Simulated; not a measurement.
Read the following structure.

```
Ti O
1.0
     5.14500    0.00000    0.00000
     0.00000    9.18500    0.00000
     0.00000    0.00000    5.44700
Ti O
8 16
Direct
  0.13881 0.12898 0.90509
  0.63881 0.37102 0.09491
  0.86119 0.62898 0.59491
  0.36119 0.87102 0.40509
  0.86119 0.87102 0.09491
  0.36119 0.62898 0.90509
  0.13881 0.37102 0.40509
  0.63881 0.12898 0.59491
  0.46396 0.23026 0.89072
  0.96396 0.26974 0.10928
  0.53604 0.73026 0.60928
  0.03604 0.76974 0.39072
  0.53604 0.76974 0.10928
  0.03604 0.73026 0.89072
  0.46396 0.26974 0.39072
  0.96396 0.23026 0.60928
  0.81554 0.00961 0.85071
  0.31554 0.49039 0.14929
  0.18446 0.50961 0.64929
  0.68446 0.99039 0.35071
  0.18446 0.99039 0.14929
  0.68446 0.50961 0.85071
  0.81554 0.49039 0.35071
  0.31554 0.00961 0.64929
```

Interpret the file: composition, symmetry and coordination.

Answer. It has the composition TiO$_{2}$. The lattice is primitive orthorhombic and the space group Pbca (No. 61). The cell holds 24 atoms (8 Ti, 16 O), Z = 8. The polyhedra are TiO6 octahedra; they share corners and edges. Ti is linked to six O in a distorted octahedral arrangement at 1.86 to 2.07 Å. Every O atom has three Ti at 1.86 to 2.07 Å as neighbours. Not all metal-metal contacts are counted. The bonds build a three-dimensional framework.

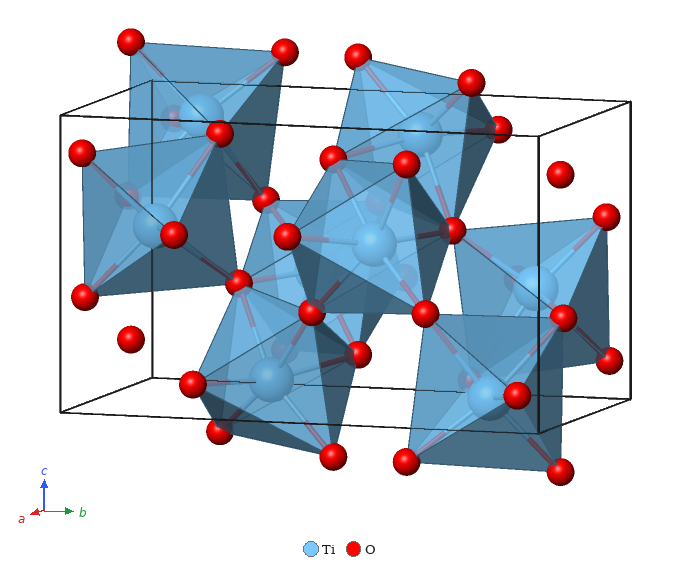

The image is a polyhedral drawing of a crystal, viewed slightly off an axis. The outline marks the conventional unit cell. Some atoms of the next cells are drawn as well.

Provenance: a structure as deposited in the Crystallography Open Database. The atoms were relaxed in a fixed cell with DFT PBE, scalar-relativistic, plane waves, PAW.

At this level of theory the run's own cell isn't at rest (compressed, at 5 GPa), so its distances can differ from those at equilibrium, the more so the softer the solid.

Time and hardware: the PBE relaxation behind this (24 atoms in its input) took 6.1 min (wall time) on 4 threads of Intel Xeon at 2.5 GHz (Skylake/Cascade Lake), with a peak memory of 1.7 GiB. Command: `dft run input.yaml --threads 4 --pin off --max-ram 10240MiB --backend cpu --events-out ev --progress --plain --runs-dir out`. The host was shared, so the time is rough. The program was a development build.
